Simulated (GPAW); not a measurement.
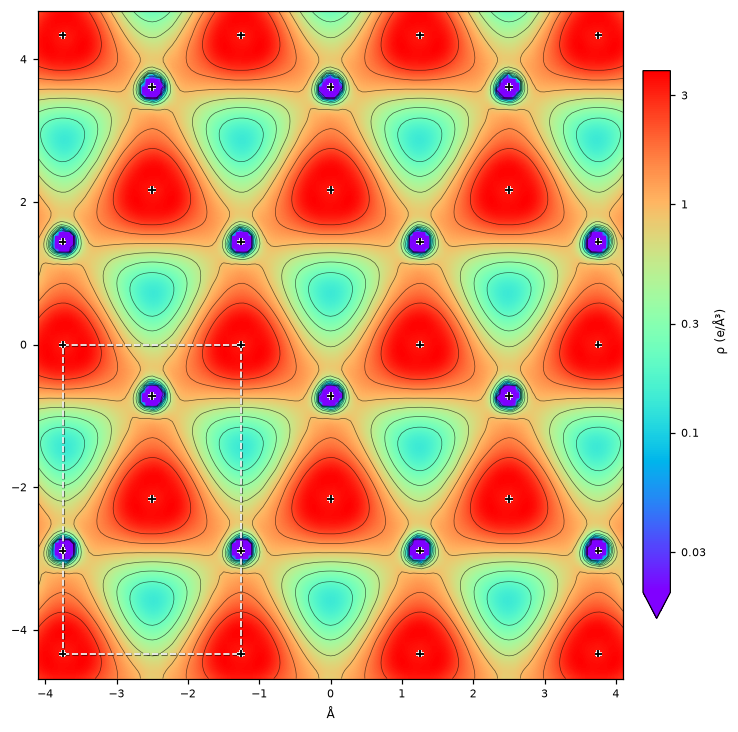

The valence charge density (pseudo) on a plane through atoms (crosses mark nuclei in the plane).

These are results of Kohn-Sham DFT of a periodic cell, PBE, GPAW PAW data sets (gpaw-data 1.2.1) (GPAW), not measurements.

Candidates:
A. CsBr, a = 4.33 Å, b = 4.33 Å, c = 4.33 Å, α = 90.00°, β = 90.00°, γ = 90.00°. Space group Pm-3m; a cell that goes back to a database of computed crystals (as listed there, or changed since), not necessarily the ambient phase.
B. BN, a = 2.50 Å, b = 6.99 Å, c = 4.33 Å, α = 90.00°, β = 90.00°, γ = 90.00°. Space group Fmm2; a cell that goes back to a database of computed crystals (as listed there, or changed since), not necessarily the ambient phase; computed pressure about 3 GPa in this cell.
C. Pt, a = 3.17 Å, b = 3.17 Å, c = 3.17 Å, α = 90.00°, β = 90.00°, γ = 90.00°. Space group Im-3m; a cell that goes back to a database of computed crystals (as listed there, or changed since), not necessarily the ambient phase.

Q: Which candidate gave the map?

A: Candidate B: BN on the (010) plane of the conventional cell, which holds N and B. B–N (1.44 Å): ρ is about 1.8 e/Å³ halfway.

Run times: 3 timed runs behind this (PBE single point) took 9.9 s to 1.8 min of wall time each, on one thread of Arm Neoverse V1 or Arm Neoverse V2. The hosts were shared with other jobs.
